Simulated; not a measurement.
**Sn: single-point calculation (part 2 of 2)**

Sn (slab, 11 atoms in the cell); DFT PBEsol, scalar-relativistic, plane waves, PAW, no spin polarisation; cutoff 420 eV, 8×8×1 k-mesh, Gaussian smearing of 0.1 eV. The structure derives from an entry of the Crystallography Open Database. It belongs to a series of runs on one base structure; here: repeats removed: -2.

The program's output, continued:
```
  k-point 1: bands = ["-19.3746", "-19.3674", "-19.3359", "-19.3296", "-19.3185", "-19.3035", "-19.3000", "-19.2903", "-19.2438", "-19.2409", "-19.2238", "-19.1956", "-19.1910", "-19.1851", "-19.1766", "-19.1702", "-19.1352", "-19.1193", "-19.1120", "-19.0786", "-19.0665", "-19.0606", "-19.0498", "-19.0417", "-19.0339", "-19.0311", "-19.0259", "-18.9949", "-18.9909", "-18.9801", "-18.9766", "-18.9728", "-18.9709", "-18.9650", "-18.9598", "-18.9592", "-18.9551", "-18.9405", "-18.9391", "-18.9077", "-18.9019", "-18.9005", "-18.8936", "-18.8858", "-18.8790", "-18.7409", "-18.7295", "-18.7018", "-18.6989", "-18.6956", "-18.6951", "-18.6894", "-18.6820", "-18.6091", "-18.6027", "-7.9748", "-7.6216", "-7.1517", "-6.5466", "-5.8115", "-4.9284", "-3.9483", "-2.9014", "-1.8428", "-0.8273", "-0.3496", "-0.0101", "0.1076", "0.1350", "0.4769", "0.6910", "0.9532", "1.4264", "1.5281", "2.0722", "2.1515", "2.2621", "2.9838", "3.2422", "3.4640", "3.6532", "3.7275", "3.7998", "3.8609", "4.0588", "4.3675", "4.4418", "4.5210", "4.9252", "5.0770", "5.2570", "5.9551", "6.0203"]
  k-point 2: bands = ["-19.3828", "-19.3692", "-19.3425", "-19.3362", "-19.3211", "-19.3089", "-19.2962", "-19.2764", "-19.2364", "-19.2268", "-19.2178", "-19.2017", "-19.1861", "-19.1824", "-19.1676", "-19.1576", "-19.1329", "-19.1191", "-19.1044", "-19.0793", "-19.0778", "-19.0669", "-19.0454", "-19.0438", "-19.0337", "-19.0332", "-19.0194", "-19.0012", "-18.9946", "-18.9943", "-18.9905", "-18.9788", "-18.9776", "-18.9700", "-18.9626", "-18.9607", "-18.9479", "-18.9354", "-18.9277", "-18.9073", "-18.9017", "-18.8957", "-18.8868", "-18.8860", "-18.8722", "-18.7471", "-18.7392", "-18.7037", "-18.7017", "-18.7004", "-18.6919", "-18.6890", "-18.6756", "-18.6073", "-18.5976", "-7.6894", "-7.3533", "-6.9163", "-6.3747", "-5.7942", "-4.8552", "-4.0499", "-3.2807", "-2.5173", "-1.7758", "-1.1993", "-0.7642", "-0.1579", "0.3559", "0.5906", "0.6911", "1.1053", "1.2441", "1.5724", "1.6408", "1.9419", "2.0476", "2.4197", "3.1479", "3.4322", "3.5966", "3.7527", "3.8283", "3.8700", "5.0931", "5.1981", "5.2349", "5.3253", "5.5862", "5.8314", "6.0913", "6.1822", "6.4548"]
  k-point 24: bands = ["-19.3904", "-19.3761", "-19.3761", "-19.3551", "-19.3417", "-19.2902", "-19.2902", "-19.2277", "-19.2062", "-19.2062", "-19.2024", "-19.1915", "-19.1783", "-19.1609", "-19.1179", "-19.1179", "-19.1101", "-19.1069", "-19.0962", "-19.0962", "-19.0786", "-19.0786", "-19.0679", "-19.0665", "-19.0665", "-19.0505", "-19.0391", "-19.0332", "-19.0189", "-19.0189", "-18.9959", "-18.9959", "-18.9738", "-18.9733", "-18.9600", "-18.9577", "-18.9473", "-18.9473", "-18.9006", "-18.8926", "-18.8926", "-18.8810", "-18.8810", "-18.8736", "-18.8680", "-18.7693", "-18.7693", "-18.7105", "-18.7105", "-18.7029", "-18.7029", "-18.6581", "-18.6581", "-18.5946", "-18.5946", "-5.1794", "-5.1593", "-5.1593", "-5.1330", "-5.1045", "-5.0526", "-5.0526", "-4.8632", "-4.8616", "-4.3495", "-4.3495", "-0.5276", "-0.5270", "-0.5190", "-0.5190", "-0.2444", "-0.2048", "-0.2048", "-0.1060", "0.0168", "1.4298", "1.4298", "1.8036", "1.8555", "3.5000", "3.5465", "3.5465", "3.7147", "4.4666", "4.5821", "4.5821", "4.8941", "5.4423", "6.1182", "6.1182", "6.7382", "7.1382", "7.2432"]
```

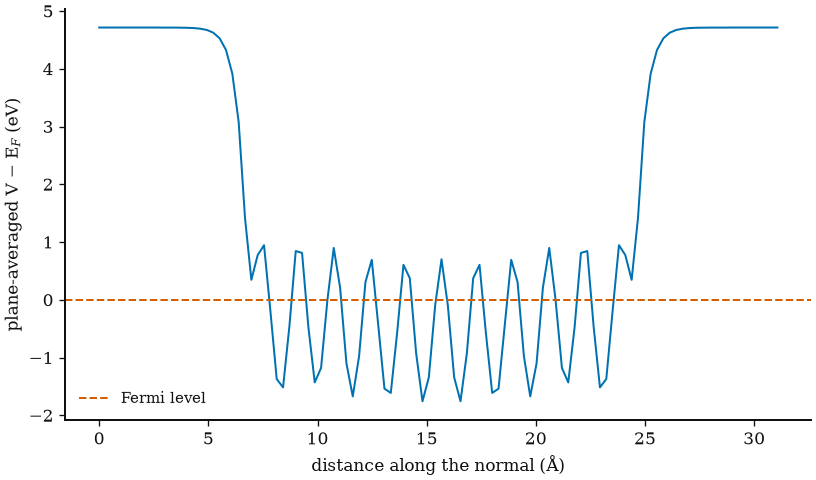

*Plane average of the electrostatic potential energy of an electron across the cell, from the Fermi level.*

The vacuum level lies 4.71 eV above the Fermi level.

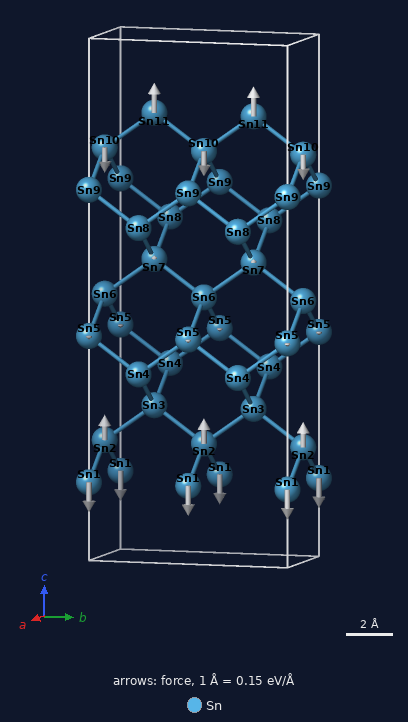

*Forces on the atoms as white arrows (ball-and-stick view of the 1 × 2 repeat of the cell, with the vacuum cut short, seen slightly off an axis; atoms are numbered from 1 in the order of the input); the smallest are left out.*

The largest act on Sn1, Sn11 (0.20 eV/Å); Sn2, Sn10 (0.17 eV/Å). The geometry is not a stationary point of this energy.

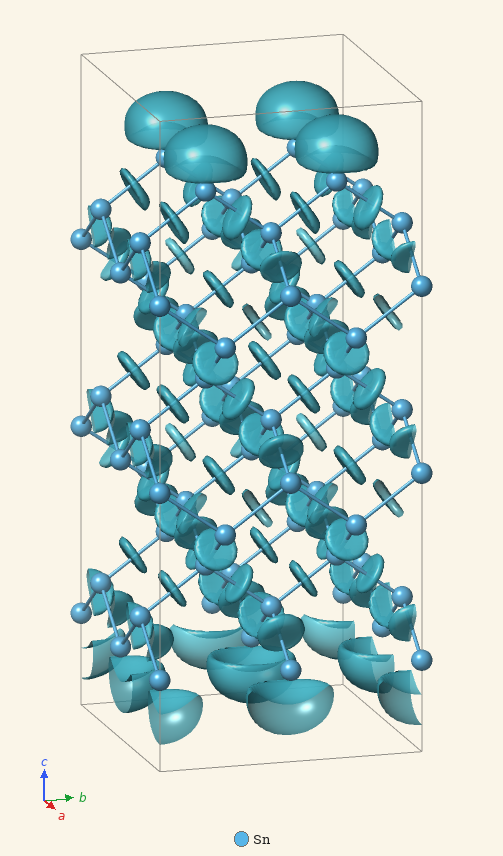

*Isosurface of the electron localisation function at 0.55 (cyan), seen slightly off an axis. Only the valence region is drawn (cores and ρ < 0.01 e/Å³ removed). Sticks mark near contacts.*

Counts are for one cell; the picture repeats the cell along the surface.  Values along some short contacts: Sn–Sn (2.83 Å): the ELF peaks at about 0.60 between the atoms. The plotted fields are those of the smooth pseudo-waves, so they aren't physical inside the PAW spheres.

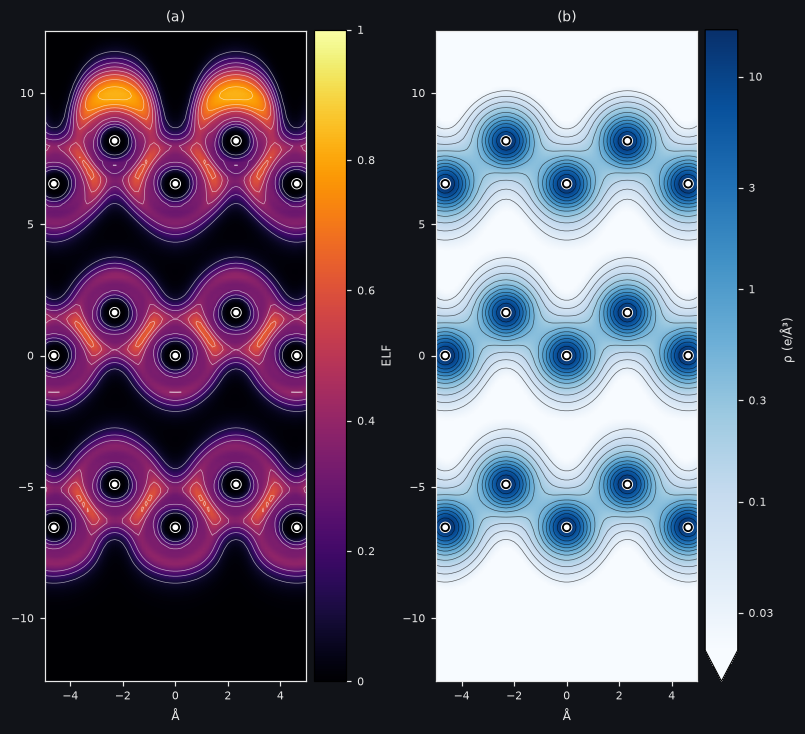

*(a) ELF; (b) valence pseudo-density on the (100) plane of the calculation cell, a cut from vacuum to vacuum. Circles mark the nuclei in the plane (Sn).*

Sn–Sn (2.83 Å): ρ is about 0.34 e/Å³ halfway; the ELF peaks at about 0.60 between the atoms. The density dies away to nearly zero in the vacuum.

This output came from the following input.

Input:
```yaml
crystal:
  lattice:
    - [4.6255804284, 0.0, 0.0]
    - [0.0, 4.6255804284, 0.0]
    - [0.0, 0.0, 31.3538964391]
  atoms:
    - { symbol: Sn, position: [0.0, 0.0, 0.2392047194] }
    - { symbol: Sn, position: [0.5, 0.0, 0.2913637755] }
    - { symbol: Sn, position: [0.5, 0.5, 0.3435228316] }
    - { symbol: Sn, position: [0.0, 0.5, 0.3956818878] }
    - { symbol: Sn, position: [0.0, 0.0, 0.4478409439] }
    - { symbol: Sn, position: [0.5, 0.0, 0.5] }
    - { symbol: Sn, position: [0.5, 0.5, 0.5521590561] }
    - { symbol: Sn, position: [0.0, 0.5, 0.6043181122] }
    - { symbol: Sn, position: [0.0, 0.0, 0.6564771684] }
    - { symbol: Sn, position: [0.5, 0.0, 0.7086362245] }
    - { symbol: Sn, position: [0.5, 0.5, 0.7607952806] }
basis:
  ecutwfc: 420
kpoints:
  mp_grid: { grid: [8, 8, 1] }
hamiltonian:
  xc: pbesol
scf:
  occupations: { method: gaussian, width: 0.1 }
output:
  forces: true
  stress: true
  eigenvalues: true
  write_density: true
  write_potential: true
  elf: true
  volumetric_format: npy
efield:
  axis: 3
  dipole_correction: true
  ramp_width: 0.04
```

Launched with:
```bash
dft run input.yaml --threads 1 --pin off --max-ram 2560MiB --backend cpu --events-out ev --progress --plain --runs-dir out
```

Results in brief:

```json
{"quantity": "outcome", "value": "converged"}
{"quantity": "electrons treated", "value": "154"}
{"quantity": "free energy", "value": "−65444.5093 eV"}
{"quantity": "work function, top face", "value": "4.71 eV"}
{"quantity": "work function, bottom face", "value": "4.71 eV"}
{"quantity": "Fermi energy", "value": "2.056 eV"}
{"quantity": "gap on the k-point mesh", "value": "none (metallic)"}
{"quantity": "work function (upper face)", "value": "4.71 eV"}
{"quantity": "largest force (length of the vector)", "value": "0.202 eV/Å"}
{"quantity": "hardware", "value": "1 thread of Intel Xeon (Granite Rapids), 32 GiB of memory available, shared host"}
{"quantity": "wall time", "value": "95 s"}
{"quantity": "peak memory", "value": "1.4 GiB"}
```

Remarks:

Warnings of the run: the exchange-correlation potential is rough where the density is thin.
